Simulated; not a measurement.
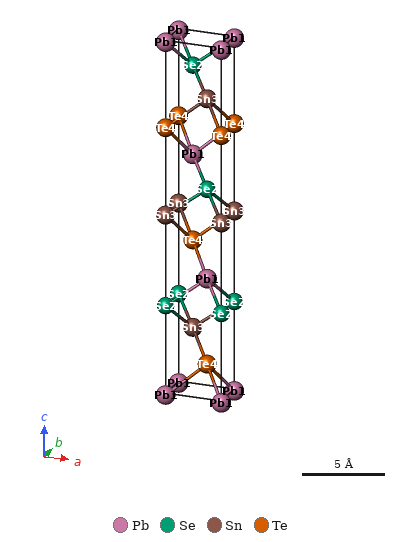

Fig. 1: The input geometry (ball-and-stick view of the cell 3 times as large as that of the calculation, set on its symmetry axes, seen slightly off an axis; atoms are numbered from 1 in the order of the input). Near neighbours in the crystal (not all of them lie inside the picture): Pb has 3 Se at 3.12 Å and 3 Te at 3.26 Å; Se has 3 Pb at 3.12 Å and 3 Sn at 3.08 Å; Sn has 3 Se at 3.08 Å and 3 Te at 3.19 Å; Te has 3 Pb at 3.26 Å and 3 Sn at 3.19 Å.

# Run report: SnPbTeSe, single-point calculation

- system: SnPbTeSe (4 atoms in the cell)
- method: DFT PBEsol, scalar-relativistic, plane waves, PAW, no spin polarisation

The structure derives from a Materials Project entry. Figures and captions count atoms from 1; the log counts them from 0 in places.

## The input
```yaml
crystal:
  lattice:
    - [2.2369309087, 1.2914926623, 7.3073083678]
    - [-2.2369309087, 1.2914926623, 7.3073083678]
    - [0.0, -2.5829853246, 7.3073083678]
  atoms:
    - { symbol: Pb, position: [0.005256, 0.005256, 0.005256] }
    - { symbol: Se, position: [0.751976, 0.751976, 0.751976] }
    - { symbol: Sn, position: [0.495274, 0.495274, 0.495274] }
    - { symbol: Te, position: [0.247494, 0.247494, 0.247494] }
basis:
  ecutwfc: 420
  ecutrho_ratio: 4
kpoints:
  mp_grid: { grid: [10, 10, 10] }
hamiltonian:
  xc: pbesol
scf:
  occupations: { method: gaussian, width: 0.05 }
output:
  forces: true
  stress: true
  eigenvalues: true
```

Hardware: 4 threads of Intel Xeon (Sapphire Rapids), 32 GiB of memory available, shared host.

Launch command:
```bash
dft run input.yaml --threads 4 --pin off --max-ram 9216MiB --backend cpu --events-out ev --progress --plain --runs-dir out
```

## What the program printed
```
basis.fft_grid_basis auto: the FFT boxes are laid along the combinations [[1, 0, -1], [0, 1, -1], [0, 0, 1]] of the cell's own vectors, 4.474, 4.474 and 7.750 Å long. The dense box has 30×30×54 points. Along the cell's own vectors, as sized, it would have 54×54×54, 3.24 times as many. Of the 6 symmetry operations that the crystal satisfies within crystal.symmetry.tolerance (time reversal apart; of a slab, those that keep its plane) the dense box along the cell's own vectors carries 6, and the one as laid loses 4 of those. basis.fft_grid_basis: typed keeps the cell's own vectors: state it where this run's energies or levels are differenced outside the engine with another run's, or held beside a run that keeps those vectors.
Engine: dft, x86_64-unknown-linux-gnu
Pseudopotentials: kind: paw
Pseudopotential: Pb, paw, valence charge 14, recommended cutoff 420 eV (normal), Pb.paw
Pseudopotential: Se, paw, valence charge 16, recommended cutoff 420 eV (normal), Se.paw
Pseudopotential: Sn, paw, valence charge 14, recommended cutoff 420 eV (normal), Sn.paw
Pseudopotential: Te, paw, valence charge 16, recommended cutoff 420 eV (normal), Te.paw
Functional definition: PBEsol
  exchange = pbesol_x
  correlation = pbesol_c
Crystal: 4 atoms, lattice volume = 126.664 Å³
Basis set: ecut = 420 eV, 2467 PW (Γ), FFT grids on a1−a3, a2−a3, a3, exchange–correlation on 60×60×108 points (8 copies of the dense FFT grid, shifted against one another)
Bands: 36, of which v1, the nominal top of the filled ones, is band 30 counted from 1 (29 counted from 0)
Symmetry: 6 space group operations
Space group: R3m (ITA 160), of the structure as read, at distance tolerance 5.0e-5 Å
k-points: 116 of 1000 (time reversal used)
Non-local potential: Pb, projectors of the file, l = 0: 2, l = 1: 2, l = 2: 2, l = 3: 2
Non-local potential: Se, projectors of the file, l = 0: 2, l = 1: 2, l = 2: 3, l = 3: 1
Non-local potential: Sn, projectors of the file, l = 0: 2, l = 1: 2, l = 2: 2, l = 3: 2
Non-local potential: Te, projectors of the file, l = 0: 2, l = 1: 2, l = 2: 2, l = 3: 2
PAW form: soft (Blöchl's): semilocal exchange-correlation on the pseudo side does not see the compensation charge
PAW frozen core: Pb, regenerated for the run's functional, and the local potential with it (the file was generated under x = pbe(κ = 0.804, μ = 0.2195149727645171), c = pbe(β = 0.06672455060314922))
PAW frozen core: Se, regenerated for the run's functional, and the local potential with it (the file was generated under x = pbe(κ = 0.804, μ = 0.2195149727645171), c = pbe(β = 0.06672455060314922))
PAW frozen core: Sn, regenerated for the run's functional, and the local potential with it (the file was generated under x = pbe(κ = 0.804, μ = 0.2195149727645171), c = pbe(β = 0.06672455060314922))
PAW frozen core: Te, regenerated for the run's functional, and the local potential with it (the file was generated under x = pbe(κ = 0.804, μ = 0.2195149727645171), c = pbe(β = 0.06672455060314922))
PAW one-centre angular grid: Pb, 590 points (default); XC on 64 Gauss nodes
PAW one-centre angular grid: Se, 590 points (default); XC on 64 Gauss nodes
PAW one-centre angular grid: Sn, 590 points (default); XC on 64 Gauss nodes
PAW one-centre angular grid: Te, 590 points (default); XC on 64 Gauss nodes
Initial density: superposition of atomic densities (neutral atoms: chi_scale 0, normalization atom), corrected by the library's trained network
Initial wavefunctions: pseudopotential atomic-orbital guess
Functional: x = pbesol(κ = 0.804, μ = 0.12345679012345678), c = pbesol(β = 0.046)
SCF iter   1: F=—  HF=-30031.952150 eV  |F-HF|=—  |Δ(HF+E_count)|=         —  Δρ=2.25e-3  dr2=1.26e-2  ethr=1.77e-3  ⟨swp⟩=8.5  Hψ=18469  notcnv=0
preconditioner: auto → Resta (q_TF=auto, 2.409 Å⁻¹)  ε∞=3.3  [insulator: Δε(μ)=0.150 eV  Ē_g=12.026 eV  σ=0.050 eV  W_gap=0.97  n_scr=28 (ndim 8)  ℏωp=18.1 eV  f_vac=0.019  D(μ)=0.02/eV (n_scr^D=0)  ε∞_Penn≈3.3]
SCF iter   2: F=—  HF=-30031.945541 eV  |F-HF|=—  |Δ(HF+E_count)|=   6.61e-3  Δρ=1.03e-3  dr2=1.53e-3  ethr=2.11e-5  ⟨swp⟩=2.3  Hψ=7112  notcnv=0  defer=31
SCF iter   3: F=—  HF=-30031.945185 eV  |F-HF|=—  |Δ(HF+E_count)|=   3.56e-4  Δρ=2.83e-4  dr2=1.14e-4  ethr=2.55e-6  ⟨swp⟩=2.0  Hψ=6333  notcnv=0  defer=13
automatic band count: iteration 3 solves 35 bands in place of 36: the levels show a gap, and the empty bands left out lie too high to hold charge; the band table lists the bands solved (type scf.n_extra_bands for more)
SCF iter   4: F=—  HF=-30031.945204 eV  |F-HF|=—  |Δ(HF+E_count)|=   1.98e-5  Δρ=1.29e-4  dr2=2.43e-5  ethr=1.90e-7  ⟨swp⟩=2.4  Hψ=6159  notcnv=0  defer=13
SCF iter   5: F=—  HF=-30031.945214 eV  |F-HF|=—  |Δ(HF+E_count)|=   9.74e-6  Δρ=2.28e-5  dr2=1.30e-6  ethr=4.05e-8  ⟨swp⟩=2.0  Hψ=4798  notcnv=0  defer=13
SCF iter   6: F=—  HF=-30031.945214 eV  |F-HF|=—  |Δ(HF+E_count)|=   2.77e-7  Δρ=1.05e-5  dr2=3.54e-7  ethr=2.16e-9  ⟨swp⟩=2.0  Hψ=7494  notcnv=0  defer=13
SCF iter   7: F=-30031.945214 eV  HF=-30031.945214 eV  |F-HF|=6.18e-9  |Δ(HF+E_count)|=   9.47e-9  Δρ=3.76e-6  dr2=2.47e-8  ethr=1.67e-10  ⟨swp⟩=7.7  Hψ=18041  notcnv=0
SCF 1 converged in 7 iterations: F = -30031.945214 eV  dr2 = 2.47e-8
  greatest PAW one-centre occupation: 1.000 electrons in one spin orbital (limit 2), on the Se atom at site 1 (counted from 0), in its partial waves of l = 2
```

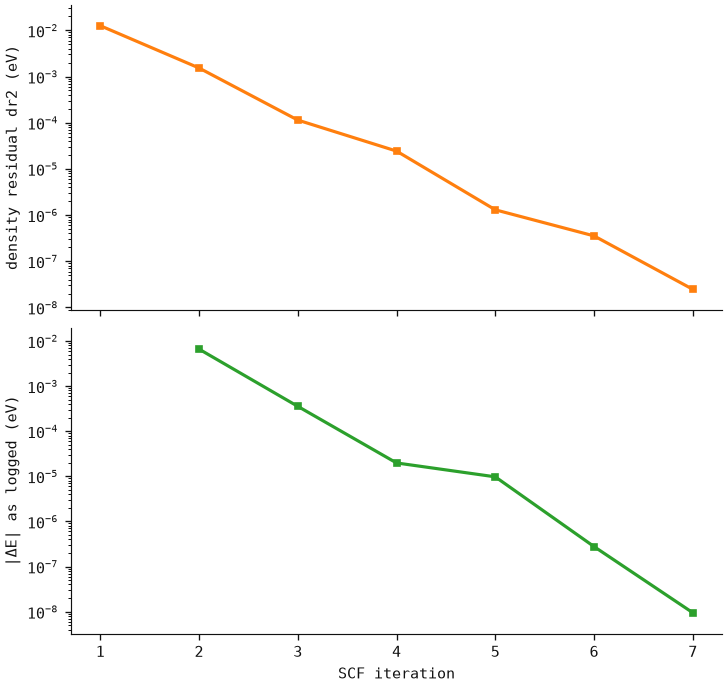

Fig. 2: Convergence of the self-consistent field: density residual dr2 and size of the energy change against the SCF iteration. The residual falls at every step.

```
SCF converged after 7 iterations
Free energy (F): -30031.945214 eV
Harris-Foulkes:  -30031.945214 eV  (|F-HF|=6.18e-9)
Internal energy: -30031.945205 eV  (E = F + TS)
E sigma→0 (E₀):  -30031.945210 eV
Entropy (-TS):   -0.000010 eV (-0.002 meV/atom)
Fermi energy:    8.415305 eV
--- Per-component energies (eV) ---
  E_band       = -828.247925
  E_kinetic    = 769.626279
  E_local      = -5885.824880  (includes V_loc(G=0)·N_el)
  E_nonlocal   = -579.512354
  E_hartree    = 3071.296350
  E_xc         = -824.839974
  E_vxc        = -431.171384  (∫ρ·V_xc dr)
  E_paw        = -20768.080704  (= ΣΔE_a)
  E_vpaw       = -843.958951  (= ΣTr[D̂ρ^β])
  E_aug_tail   = -0.000735  (compensation charges beyond the density's cutoff)
  E_ewald      = -5816.339411
  E_core_change = 1.730222  (= ΣΔE_core)
  E_smearing   = -0.000010  (= −TS)
  E_closure    = 0.000000  (closes the sum)
  Σ components = -30031.945214   (vs F -30031.945214, Δ=0.00e0)
--- Forces (eV/Å), atoms counted from 1 ---
  atom   1  Pb     0.00000000     0.00000000     0.07562519
  atom   2  Se     0.00000000     0.00000000     0.03230265
  atom   3  Sn     0.00000000    -0.00000000    -0.06257364
  atom   4  Te     0.00000000    -0.00000000    -0.04529157
  max |Σ_I F_I| component: 6.26e-5 eV/Å
--- Stress (GPa, compression-positive) ---
       -2.745290       0.000000       0.000000
        0.000000      -2.745290      -0.000000
        0.000000      -0.000000      -2.724820
  P = ⅓ Tr σ = -2.7385 GPa (-27.385 kbar)
--- Band table (eV; the first three rows and the last of 116) ---
  k-point 0: bands = ["-39.1302", "-39.1302", "-39.1198", "-39.1198", "-39.1152", "-28.1006", "-28.1005", "-28.1005", "-28.0878", "-28.0878", "-13.1542", "-13.1542", "-13.1520", "-13.1481", "-13.1481", "-8.6360", "-8.6360", "-8.6218", "-8.6139", "-8.6139", "-4.7930", "-3.0744", "-0.0715", "2.7903", "6.3452", "6.3452", "6.5570", "7.1306", "7.1306", "8.3272", "8.5645", "9.4403", "9.4403", "12.2286", "12.2286"]
  k-point 1: bands = ["-39.1302", "-39.1302", "-39.1198", "-39.1198", "-39.1152", "-28.1006", "-28.1006", "-28.1005", "-28.0878", "-28.0878", "-13.1549", "-13.1538", "-13.1516", "-13.1483", "-13.1478", "-8.6390", "-8.6342", "-8.6205", "-8.6152", "-8.6136", "-4.7390", "-3.0274", "-0.0093", "2.5638", "6.0757", "6.2515", "6.5176", "6.8897", "6.9697", "7.7103", "9.1405", "9.7036", "10.5380", "11.3433", "12.0758"]
  k-point 2: bands = ["-39.1302", "-39.1302", "-39.1198", "-39.1198", "-39.1152", "-28.1006", "-28.1005", "-28.1005", "-28.0878", "-28.0875", "-13.1568", "-13.1530", "-13.1507", "-13.1484", "-13.1467", "-8.6476", "-8.6303", "-8.6196", "-8.6149", "-8.6118", "-4.5885", "-2.8949", "0.1319", "2.0935", "5.0004", "6.0242", "6.3400", "6.6496", "6.9408", "7.5857", "9.7493", "10.1841", "10.2770", "11.7739", "11.8715"]
  k-point 115: bands = ["-39.1302", "-39.1302", "-39.1198", "-39.1198", "-39.1152", "-28.1006", "-28.1005", "-28.1005", "-28.0878", "-28.0878", "-13.1542", "-13.1542", "-13.1520", "-13.1481", "-13.1481", "-8.6360", "-8.6360", "-8.6217", "-8.6139", "-8.6139", "-4.6930", "-3.3629", "0.6670", "2.0232", "6.3495", "6.3495", "7.0237", "7.0237", "7.1971", "7.4473", "10.0224", "10.4772", "10.4772", "10.4882", "10.6978"]
```

## Results in brief

```csv
quantity,value
outcome,converged
space group (tolerance 0.01 Å),R3m (160)
electrons treated,60
free energy,−30031.9452 eV
Fermi energy,8.415 eV
gap on the k-point mesh,0.17 eV
pressure,−2.74 GPa
largest force (length of the vector),0.076 eV/Å
wall time,7.8 s (CPU time 30 s)
peak memory,0.78 GiB
```

## Remarks

Spin–orbit coupling is left out, which matters for Pb.
